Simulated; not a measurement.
# TiOs (Pm-3m) in the unnamed code: further runs

Runs on TiOs. Level: PBEsol. Tasks: single point, equation of state.

Program: the unnamed code. These are calculated values, not measurements. Logs are shortened: lines on timing, memory, paths and dates and some standing lists are left out, and cuts for length are marked.

### 1 The crystal as given

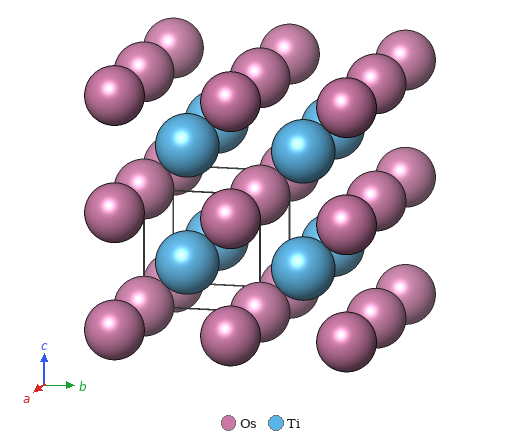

The structure, seen slightly off an axis (osmium pink, titanium blue).

### 2 Single point, PBEsol, 13.73 Å³/atom (volume scaled by 0.94)

File input.yaml:

```yaml
crystal:
  lattice:
    - [3.0171252148, 0.0, 0.0]
    - [0.0, 3.0171252148, 0.0]
    - [0.0, 0.0, 3.0171252148]
  atoms:
    - { symbol: Os, position: [0.0, 0.0, 0.0] }
    - { symbol: Ti, position: [0.5, 0.5, 0.5] }
hamiltonian:
  xc: pbesol
  pseudopotentials: { kind: paw, source: jth, xc_functional: pbe }
kpoints:
  mp_grid: { grid: [9, 9, 9] }
scf:
  occupations: { method: fermi_dirac, width: 0.05 }
output:
  forces: true
  stress: true
  eigenvalues: true
  write_density: true
  write_potential: true
  elf: true
  volumetric_format: npy
```

Potentials or basis: JTH PAW.

Launch:

```sh
$ dft run input.yaml --threads 2 --pin off --max-ram 5632MiB --backend cpu --events-out ev --progress --plain --runs-dir out
```

The log of the run:

```text
Warning: the checks of this Os dataset prove no rule for summing its radial tables, as where they were carried onto another mesh than they were made on, and Gregory's rule is taken, under which a leading mesh point left out moves its sums only by what lay on the interval it spanned. That does not make them correct, and they differ from Quantum ESPRESSO's on this file; a re-export a fraction of a mesh step off can move them. hamiltonian.pseudopotentials.radial_quadrature: simpson_from_first_knot sums it by `pw.x`'s rule; on a PAW file no value gives `pw.x`'s numbers. What more to know: hamiltonian.pseudopotentials.radial_quadrature, in the input reference
Warning: the checks of this Ti dataset prove no rule for summing its radial tables, as where they were carried onto another mesh than they were made on, and Gregory's rule is taken, under which a leading mesh point left out moves its sums only by what lay on the interval it spanned. That does not make them correct, and they differ from Quantum ESPRESSO's on this file; a re-export a fraction of a mesh step off can move them. hamiltonian.pseudopotentials.radial_quadrature: simpson_from_first_knot sums it by `pw.x`'s rule; on a PAW file no value gives `pw.x`'s numbers. What more to know: hamiltonian.pseudopotentials.radial_quadrature, in the input reference
Warning: RAYON_NUM_THREADS=2 ignored (pool sized by the plan → 2); use --threads N
Engine: dft, aarch64-unknown-linux-gnu
Pseudopotentials: kind: paw
Pseudopotential: Os, paw, valence charge 8, recommended cutoff 600 eV (normal), Os.paw
Pseudopotential: Ti, paw, valence charge 12, recommended cutoff 1230 eV (normal), Ti.paw
Functional definition: PBEsol
  exchange = pbesol_x
  correlation = pbesol_c
Crystal: 2 atoms, lattice volume = 27.465 Å³
Basis set: ecut = 1230 eV, 2721 PW (Γ), exchange–correlation on 72×72×72 points (8 copies of the dense FFT grid, shifted against one another)
Bands: 14, of which v1, the nominal top of the filled ones, is band 10 counted from 1 (9 counted from 0)
Symmetry: 48 space group operations
Space group: Pm-3m (ITA 221), of the structure as read, at distance tolerance 3.0e-5 Å
k-points: 35 of 729
Non-local potential: Os, projectors of the file, l = 0: 2, l = 1: 2, l = 2: 2
Non-local potential: Ti, projectors of the file, l = 0: 2, l = 1: 2, l = 2: 2
PAW form: soft (Blöchl's): semilocal exchange-correlation on the pseudo side does not see the compensation charge
PAW frozen core: Ti, regenerated for the run's functional, and the local potential with it (the file was generated under x = pbe(κ = 0.804, μ = 0.2195149727645171), c = pbe(β = 0.06672455060314922))
PAW one-centre angular grid: Os, 590 points (default); XC on 64 Gauss nodes
PAW one-centre angular grid: Ti, 590 points (default); XC on 64 Gauss nodes
Initial density: superposition of atomic densities (chi_scale 0.1, normalization cell, long waves kept (reshape's long-wave potential 0.00 eV rms))
Initial wavefunctions: pseudopotential atomic-orbital guess
Functional: x = pbesol(κ = 0.804, μ = 0.12345679012345678), c = pbesol(β = 0.046)
SCF iter   1: F=—  HF=-11837.177584 eV  |F-HF|=—  |Δ(HF+E_count)|=         —  Δρ=1.32e-1  dr2=4.60e0  ethr=3.10e-3  ⟨swp⟩=8.5  Hψ=3798  notcnv=0
preconditioner: auto → none  [insulator: Δε(μ)=0.136 eV  Ē_g=5.974 eV  σ=0.050 eV  W_gap=0.58  n_scr=6 (ndim 8)  ℏωp=24.5 eV  f_vac=0.000  D(μ)=0.38/eV (n_scr^D=0)  ε∞_Penn≈17.9]
SCF iter   2: F=—  HF=-11835.567121 eV  |F-HF|=—  |Δ(HF+E_count)|=    1.61e0  Δρ=2.95e-2  dr2=1.59e-1  ethr=3.10e-3  ⟨swp⟩=3.1  Hψ=1353  notcnv=0
SCF iter   3: F=—  HF=-11835.505023 eV  |F-HF|=—  |Δ(HF+E_count)|=   6.21e-2  Δρ=7.70e-3  dr2=7.55e-3  ethr=7.95e-4  ⟨swp⟩=2.2  Hψ=866  notcnv=0
SCF iter   4: F=—  HF=-11835.500378 eV  |F-HF|=—  |Δ(HF+E_count)|=   4.65e-3  Δρ=4.73e-4  dr2=4.58e-5  ethr=3.77e-5  ⟨swp⟩=2.3  Hψ=850  notcnv=0
SCF iter   5: F=—  HF=-11835.500442 eV  |F-HF|=—  |Δ(HF+E_count)|=   6.42e-5  Δρ=8.55e-5  dr2=1.09e-6  ethr=2.29e-7  ⟨swp⟩=2.3  Hψ=769  notcnv=0
SCF iter   6: F=-11835.500442 eV  HF=-11835.500442 eV  |F-HF|=5.91e-10  |Δ(HF+E_count)|=   1.39e-7  Δρ=3.17e-6  dr2=1.04e-9  ethr=5.00e-10  ⟨swp⟩=9.2  Hψ=3609  notcnv=0
SCF 1 converged in 6 iterations: F = -11835.500442 eV  dr2 = 1.04e-9
SCF converged after 6 iterations
Free energy (F): -11835.500442 eV
Harris-Foulkes:  -11835.500442 eV  (|F-HF|=5.91e-10)
Internal energy: -11835.495765 eV  (E = F + TS)
E sigma→0 (E₀):  -11835.498104 eV
Entropy (-TS):   -0.004677 eV (-2.338 meV/atom)
Fermi energy:    18.409408 eV
--- Per-component energies (eV) ---
  E_band       = 17.341620
  E_kinetic    = 393.470613
  E_local      = -790.667535  (includes V_loc(G=0)·N_el)
  E_nonlocal   = 200.694602
  E_hartree    = 311.557460
  E_xc         = -205.270633
  E_vxc        = -192.584290  (∫ρ·V_xc dr)
  E_paw        = -9969.689130  (= ΣΔE_a)
  E_vpaw       = -216.687148  (= ΣTr[D̂ρ^β])
  E_aug_tail   = -0.000025  (compensation charges beyond the density's cutoff)
  E_ewald      = -1775.730440
  E_core_change = 0.139323  (= ΣΔE_core)
  E_smearing   = -0.004677  (= −TS)
  E_closure    = 0.000000  (closes the sum)
  Σ components = -11835.500442   (vs F -11835.500442, Δ=0.00e0)
--- Forces (eV/Å), atoms counted from 1 ---
  atom   1  Os    -0.00000000     0.00000000     0.00000000
  atom   2  Ti     0.00000000     0.00000000     0.00000000
  max |Σ_I F_I| component: 2.63e-30 eV/Å
--- Stress (GPa, compression-positive) ---
       13.219486       0.000000       0.000000
        0.000000      13.219486       0.000000
        0.000000       0.000000      13.219486
  P = ⅓ Tr σ = 13.2195 GPa (132.195 kbar)
--- Band table (eV; the first three rows and the last of 35) ---
  k-point 0: bands = ["-38.1762", "-14.4341", "-14.4341", "-14.4341", "9.5630", "12.6511", "12.6511", "16.9779", "16.9779", "16.9779", "20.3985", "20.3985", "22.4450", "22.4450"]
  k-point 1: bands = ["-38.1722", "-14.4718", "-14.4333", "-14.4333", "9.8492", "12.7875", "12.8779", "16.9263", "16.9263", "17.0855", "20.0960", "20.5056", "21.8349", "21.8349"]
  k-point 2: bands = ["-38.1618", "-14.5664", "-14.4311", "-14.4311", "10.6407", "13.1800", "13.4879", "16.8115", "16.8115", "17.3930", "19.3023", "20.7071", "20.7071", "20.7689"]
  k-point 34: bands = ["-38.0917", "-14.6734", "-14.6734", "-14.6705", "14.3883", "14.5593", "14.5593", "16.5504", "16.6458", "16.6458", "19.9523", "19.9523", "21.6200", "21.6200"]
```

Wall time 3 s (2 threads of Arm Neoverse V1, shared host); peak memory 0.37 GiB.

What came out:

- Free energy: -11835.5004 eV
- Pressure: 13.2 GPa
- Band gap on the k mesh: none (metal or under the smearing width)

### 3 Single point, PBEsol, 14.02 Å³/atom (volume scaled by 0.96)

Edit input.yaml of step 2 so:

```diff
@@ -2,5 +2,5 @@
   lattice:
-    - [3.0171252148, 0.0, 0.0]
-    - [0.0, 3.0171252148, 0.0]
-    - [0.0, 0.0, 3.0171252148]
+    - [3.0383732756, 0.0, 0.0]
+    - [0.0, 3.0383732756, 0.0]
+    - [0.0, 0.0, 3.0383732756]
   atoms:
```

Potentials or basis: JTH PAW.

Launch:

```sh
$ dft run input.yaml --threads 2 --pin off --max-ram 5632MiB --backend cpu --events-out ev --progress --plain --runs-dir out
```

Wall time 3.2 s (2 threads of Arm Neoverse V1, shared host); peak memory 0.37 GiB.

Results (log left out):

```yaml
Free_energy: -11835.5365 eV
Pressure: 6.7 GPa
Band_gap_on_the_k_mesh: none (metal or under the smearing width)
```

### 4 Single point, PBEsol, 14.32 Å³/atom (volume scaled by 0.98)

Edit input.yaml of step 3 so:

```diff
@@ -2,5 +2,5 @@
   lattice:
-    - [3.0383732756, 0.0, 0.0]
-    - [0.0, 3.0383732756, 0.0]
-    - [0.0, 0.0, 3.0383732756]
+    - [3.0593282362, 0.0, 0.0]
+    - [0.0, 3.0593282362, 0.0]
+    - [0.0, 0.0, 3.0593282362]
   atoms:
@@ -19,5 +19 @@
   eigenvalues: true
-  write_density: true
-  write_potential: true
-  elf: true
-  volumetric_format: npy
```

Launch:

```sh
$ dft run input.yaml --threads 2 --pin off --max-ram 5632MiB --backend cpu --events-out ev --progress --plain --runs-dir out
```

It took 2.4 s on 2 threads of Arm Neoverse V1, shared host; peak memory 0.36 GiB.

Results (log left out):

- Free energy: -11835.5501 eV
- Pressure: 0.9 GPa
- Band gap on the k mesh: none (metal or under the smearing width)

### 5 Single point, PBEsol, 14.61 Å³/atom

Edit input.yaml of step 4 so:

```diff
@@ -2,5 +2,5 @@
   lattice:
-    - [3.0593282362, 0.0, 0.0]
-    - [0.0, 3.0593282362, 0.0]
-    - [0.0, 0.0, 3.0593282362]
+    - [3.08, 0.0, 0.0]
+    - [0.0, 3.08, 0.0]
+    - [0.0, 0.0, 3.08]
   atoms:
@@ -19 +19,5 @@
   eigenvalues: true
+  write_density: true
+  write_potential: true
+  elf: true
+  volumetric_format: npy
```

Launch:

```sh
$ dft run input.yaml --threads 2 --pin off --max-ram 5632MiB --backend cpu --events-out ev --progress --plain --runs-dir out
```

It took 3.3 s on 2 threads of Arm Neoverse V1, shared host; peak memory 0.38 GiB.

It converged, with:

| Property | Result |
| --- | --- |
| Free energy | -11835.5435 eV |
| Pressure | -4.4 GPa |
| Band gap on the k mesh | none (metal or under the smearing width) |

### 6 Single point, PBEsol, 14.90 Å³/atom (volume scaled by 1.02)

Edit input.yaml of step 5 so:

```diff
@@ -2,5 +2,5 @@
   lattice:
-    - [3.08, 0.0, 0.0]
-    - [0.0, 3.08, 0.0]
-    - [0.0, 0.0, 3.08]
+    - [3.1003979454, 0.0, 0.0]
+    - [0.0, 3.1003979454, 0.0]
+    - [0.0, 0.0, 3.1003979454]
   atoms:
```

Potentials or basis: JTH PAW.

Launch:

```sh
$ dft run input.yaml --threads 2 --pin off --max-ram 5632MiB --backend cpu --events-out ev --progress --plain --runs-dir out
```

Wall time 3.3 s (2 threads of Arm Neoverse V1, shared host); peak memory 0.37 GiB.

Results (log left out):

```yaml
Free_energy: -11835.5189 eV
Pressure: -9.0 GPa
Band_gap_on_the_k_mesh: none (metal or under the smearing width)
```

### 7 Single point, PBEsol, 15.19 Å³/atom (volume scaled by 1.04)

Edit input.yaml of step 6 so:

```diff
@@ -2,5 +2,5 @@
   lattice:
-    - [3.1003979454, 0.0, 0.0]
-    - [0.0, 3.1003979454, 0.0]
-    - [0.0, 0.0, 3.1003979454]
+    - [3.1205309638, 0.0, 0.0]
+    - [0.0, 3.1205309638, 0.0]
+    - [0.0, 0.0, 3.1205309638]
   atoms:
@@ -19,5 +19 @@
   eigenvalues: true
-  write_density: true
-  write_potential: true
-  elf: true
-  volumetric_format: npy
```

Launch:

```sh
$ dft run input.yaml --threads 2 --pin off --max-ram 5632MiB --backend cpu --events-out ev --progress --plain --runs-dir out
```

Wall time 2.6 s (2 threads of Arm Neoverse V1, shared host); peak memory 0.37 GiB.

It converged, with:

- Free energy: -11835.4781 eV
- Pressure: -13.3 GPa
- Band gap on the k mesh: none (metal or under the smearing width)

### 8 Single point, PBEsol, 15.49 Å³/atom (volume scaled by 1.06)

Edit input.yaml of step 7 so:

```diff
@@ -2,5 +2,5 @@
   lattice:
-    - [3.1205309638, 0.0, 0.0]
-    - [0.0, 3.1205309638, 0.0]
-    - [0.0, 0.0, 3.1205309638]
+    - [3.1404074931, 0.0, 0.0]
+    - [0.0, 3.1404074931, 0.0]
+    - [0.0, 0.0, 3.1404074931]
   atoms:
```

Launch:

```sh
$ dft run input.yaml --threads 2 --pin off --max-ram 5632MiB --backend cpu --events-out ev --progress --plain --runs-dir out
```

Wall time 2.6 s (2 threads of Arm Neoverse V1, shared host); peak memory 0.37 GiB.

Results (log left out):

```yaml
Free_energy: -11835.4228 eV
Pressure: -17.0 GPa
Band_gap_on_the_k_mesh: none (metal or under the smearing width)
```

### 9 Equation of state, PBEsol

Potentials or basis: JTH PAW.

No new run: the results of the series are fitted here.

Results:

```yaml
Equilibrium_volume: 14.36 Å³/atom
Bulk_modulus: 267 GPa
Pressure_derivative_of_the_bulk_modulus: 4.4
```

Energy against volume, from the lowest point:
```
volume (Å³/atom)  energy (meV/atom)
          13.733              24.82
          14.025               6.78
          14.317               0.00
          14.609               3.27
          14.901              15.57
          15.193              35.97
          15.486              63.66
```

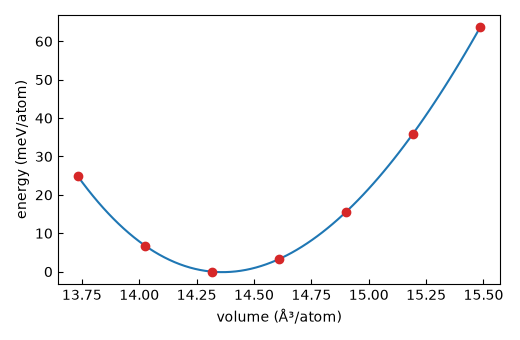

E(V) and its fit.

The run has no spin-orbit coupling, so splittings on Os are missing.
